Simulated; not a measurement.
A series of calculations on GePt3

**1. Relaxation**

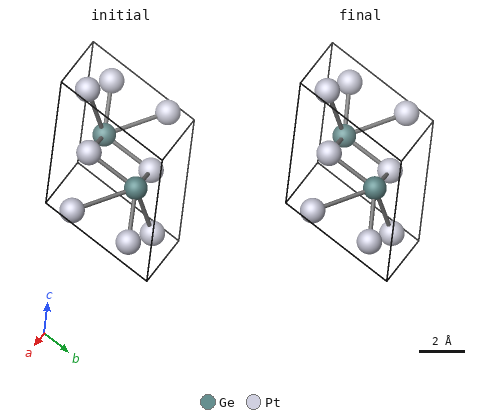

The structure of a crystal of GePt3 (set up in C2/m) before (left) and after (right) a relaxation, at one scale.

A ball-and-stick model of the cell of the calculation, seen slightly off an axis.

Case: biaxial strain in the a-b plane of +2.0 %; c and atoms relaxed.

Computed with DFT PBE, scalar-relativistic, plane waves, PAW. Set-up: plane-wave cutoff 420 eV; k-point mesh 8 × 8 × 10; occupations gaussian; smearing width 0.1 eV; no spin polarisation; cell relaxed at fixed a, b, gamma; force threshold 0.008 eV/Å; at most 40 steps.

Question: Describe what moved and what it gained.

Answer: The largest moves relative to the cell, 0.076 Å, are those of Pt atoms. Largest moves by element: Pt 0.076 Å, Ge 0.049 Å. The volume changes by −1.7 %, with a = b unchanged at 5.735 Å, c 5.556 → 5.511 Å (−0.8 %), α 120.0° → 120.3°, β 120.0° → 120.3°. Among the contacts that change: Ge–Pt 3.099 → 3.158 Å, Ge–Pt 2.637 → 2.578 Å, Ge–Pt 3.148 → 3.099 Å, Ge–Pt 3.233 → 3.193 Å. Among the angles between lasting bonds that change: Ge–Pt–Ge 101.7° → 99.1°, Ge–Pt–Ge 79.8° → 77.7°. The space group stays C2/m (No. 12). After 5 accepted moves (6 points after the start) the energy has fallen by 4.9 meV per atom. Largest force component: 0.15 eV/Å at the start, 0.0017 eV/Å at the end. The pressure goes from −4.95 to −1.55 GPa. The SCF was repeated once at an unchanged geometry on a basis and grid sized afresh for the cell, which shifted the energy by 0.1 meV per atom at most.

**2. Relaxation**

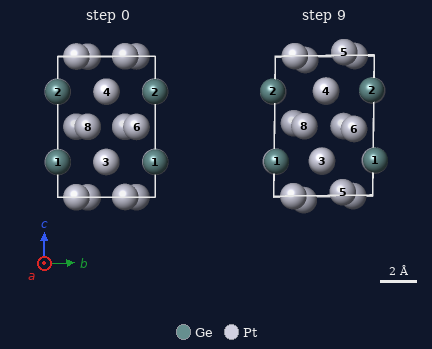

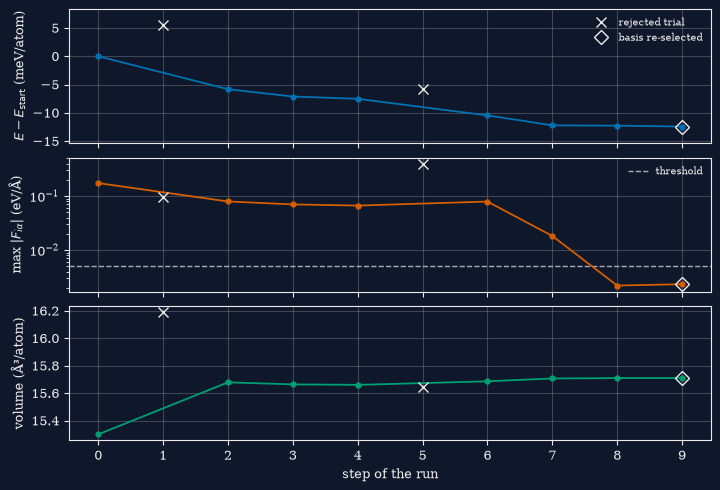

First and last geometry of a relaxation of solid GePt3 (set up in C2/m), with the history of the run. A spheres-only model of the conventional cell (2 times the calculation's cell), seen along the a axis. Lengths and directions refer to the drawn axes.

Level of theory: DFT PBE, scalar-relativistic, plane waves, PAW. Set-up: plane-wave cutoff 420 eV; k-point mesh 8 × 8 × 10; occupations gaussian; smearing width 0.1 eV; no spin polarisation; cell and atoms relaxed; force threshold 0.005 eV/Å; at most 80 steps.

> Read the history and describe the run.

It converged. The largest moves relative to the cell, 0.20 Å, are those of Pt atoms. By element the largest moves are Pt 0.20 Å, Ge 0.18 Å. The drawn cell changes as follows: a = b 5.535 → 5.623 Å (+1.6 %), c 7.991 → 7.955 Å (−0.4 %), α 89.9° → 88.7°, β 89.9° → 88.7°; the volume changes by +2.7 %. Near-neighbour distances that change, for instance: Ge–Pt 2.779 → 3.038 Å, Ge–Pt 2.756 → 2.585 Å, Ge–Pt 2.502 → 2.630 Å, Ge–Pt 3.139 → 3.201 Å. Among the angles between lasting bonds that change: Ge–Pt–Ge 167.1° → 178.5°, Ge–Pt–Ge 86.8° → 78.1°, Ge–Pt–Ge 106.2° → 103.5°. The space group stays C2/m (No. 12). Over 6 accepted moves (9 points after the start) the energy falls by 12.4 meV per atom. The largest force component goes from 0.17 to 0.0023 eV/Å. Pressure: 5.23 GPa at the start and −0.01 GPa at the end. The line search rejected the trial steps at points 1, 5 of the run, counted from 0. At 1 point the geometry stayed and the basis and grid were re-selected for the new cell (energy shift of 0.2 meV per atom at most each time). Cost: 13 min on 2 threads of Intel(R) Xeon(R) Processor @ 2.70GHz (shared host), peak memory 1.5 GiB.

```csv
step,"E − E(0), meV/atom","largest force component, eV/Å","pressure, GPa","volume, Å³/atom",note
0,0.00,0.1737,5.23,15.300,
1,5.53,0.0940,-6.05,16.187,rejected
2,-5.82,0.0794,-0.24,15.679,
3,-7.12,0.0700,-0.21,15.664,
4,-7.52,0.0666,-0.12,15.660,
5,-5.79,0.3977,1.70,15.646,rejected
6,-10.46,0.0790,-0.06,15.686,
7,-12.21,0.0182,-0.02,15.707,
8,-12.27,0.0022,0.00,15.710,
9,-12.43,0.0023,-0.01,15.710,"same geometry, new basis"
```

**3. A change**

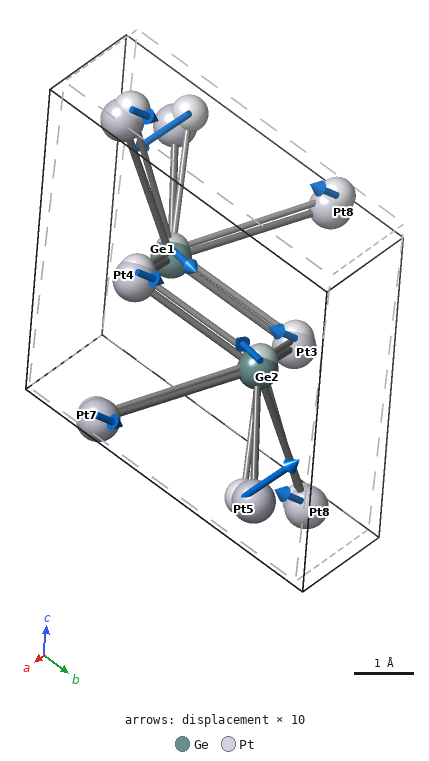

Solid GePt3 (set up in C2/m), drawn pale, and a changed version of it, drawn solid. The blue arrows show how the atoms are displaced (without the part that the change of the cell carries along), magnified 10 times. The picture is a ball-and-stick view of the cell of the calculation, seen slightly off an axis.

Theory: DFT PBE, scalar-relativistic, plane waves, PAW. (plane-wave cutoff 420 eV; k-point mesh 8 × 8 × 10; occupations gaussian; smearing width 0.1 eV; no spin polarisation)

Q: What was done to the structure, and with what result?

A: Biaxial strain in the a–b plane, +4.0 %, is applied. The c axis and the atoms are relaxed. Cell: a = b 5.623 → 5.847 Å (+4.0 %), c 5.536 → 5.493 Å (−0.8 %), α 119.5° → 121.2°, β 119.5° → 121.2°. Volume +1.8 %. The largest moves relative to the cell, 0.14 Å, are those of Pt atoms. Largest moves by element: Pt 0.14 Å, Ge 0.09 Å. Near-neighbour distances before and after: Ge–Pt 3.038 → 3.267 Å, Ge–Pt 3.126 → 3.077 Å, Ge–Pt 3.069 → 3.031 Å, Ge–Pt 2.538 → 2.550 Å. The space group stays C2/m (No. 12). The energy rises by 17.2 meV per atom. Pressure: 0.0 GPa before, −2.6 GPa after. The principal stresses (compression positive) are −3.9 GPa along [1 −1 0], −4.1 GPa along [1 1 0], none along the third axis.
